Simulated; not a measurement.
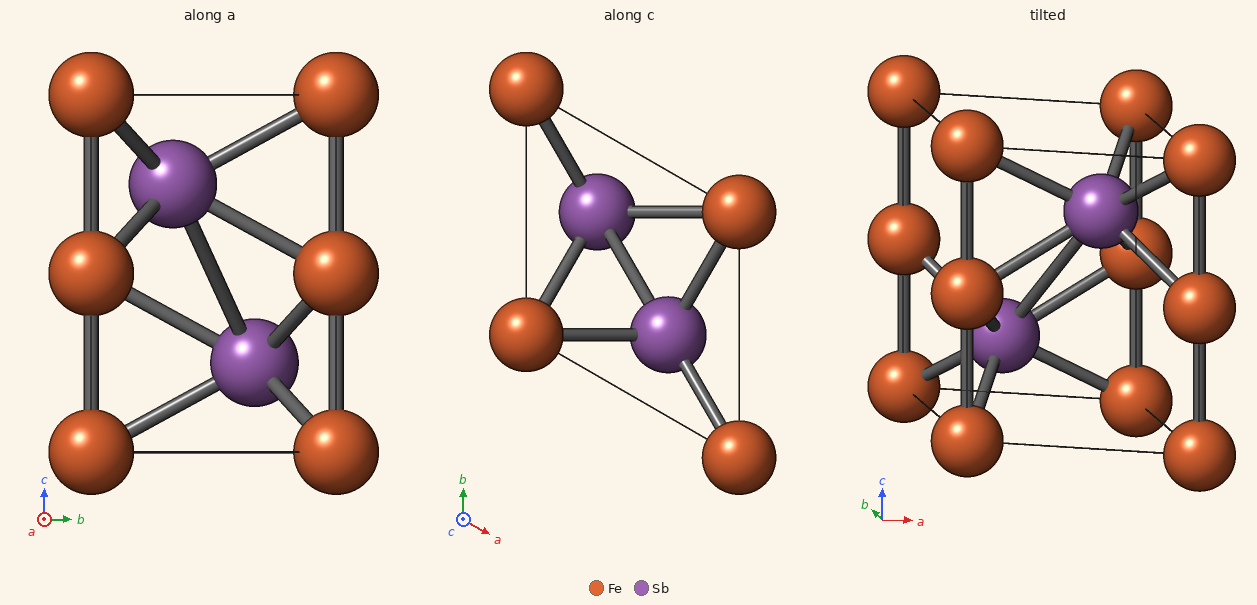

Ball-and-stick representation of a periodic structure, projected along the a axis, along the c axis and slightly off an axis. Thin lines show the conventional unit cell, with boundary atoms drawn in all their periodic places.

Summary of the structure:

- It has the composition FeSb.
- The structure has P6_3/mmc (No. 194) symmetry and a primitive hexagonal lattice.
- This arrangement goes by the name nickel arsenide (NiAs) type.
- The cell comprises 2 formula units: 2 Fe, 2 Sb.
- Within bonding distance, the neighbour counts come to Fe 8 and Sb 12.

Its origin is a structure as deposited in the Crystallography Open Database. The cell was then strained or its atoms displaced on purpose. It was run through an electronic-structure code as a DFT input.

At this level of theory the cell isn't at rest (compressed, at 34 GPa), so its distances can differ from those at equilibrium, the more so the softer the solid.

The run behind this (4 atoms in its input) took 62 s (wall time) on 2 threads of Arm Neoverse V1, with a peak memory of 0.84 GiB. The host was shared, and the program was a development build.
